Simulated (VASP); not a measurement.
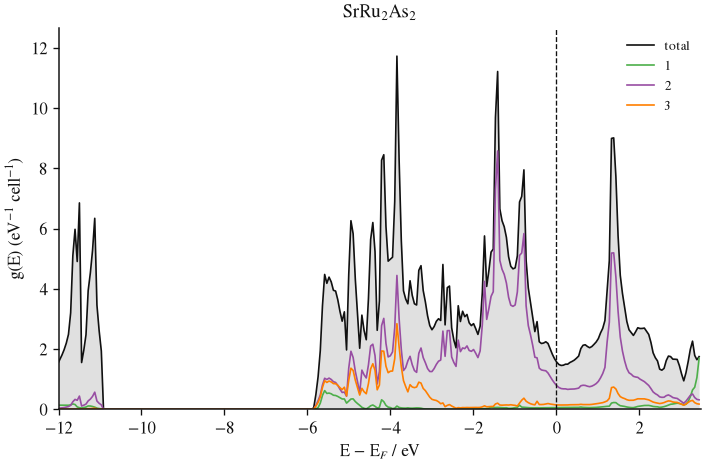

Density of states. Energies are counted from the Fermi level. The partial curves are projected inside the PAW spheres; the rest of the total lies in parts that aren't drawn and between the spheres.

Calculation on SrRu2As2, space group I4/mmm (No. 139), 5 atoms in the primitive cell; a = 4.175 Å, c = 11.401 Å (tetragonal axes).

VASP; TB-mBJ, VASP PAW PBE potentials, release 64 (Ru_pv, Sr_sv, As), no spin polarisation, no spin-orbit coupling, 9×9×9 k mesh in the self-consistent step, 520 eV cutoff, tetrahedron occupations.

Question: Assign each number in the legend. The candidates: As p, Ru d, Ru s.

Answer: 1 is Ru s; 2 is Ru d; 3 is As p.

Question: What is the density of states at the Fermi level?

Answer: It is a metal. The density of states at the Fermi level is about 1.7 per eV and cell (mean within 0.25 eV), or 0.35 per atom.

The density of states comes from the program's own step for it, whose mesh and broadening can differ from those of the self-consistent step. The PAW data sets were made with another functional. Spin-orbit coupling is left out, which matters for As. This is a model potential built to give gaps, with no total energy. The cell is a database's computed one.

Timing: the VASP run behind this (5 atoms in its input) took 18 min of wall time on one MPI rank of Intel Xeon 6975P-C (Granite Rapids). Command: `mpirun -np 1 vasp_std > vasp.out`. The host was shared with other jobs.
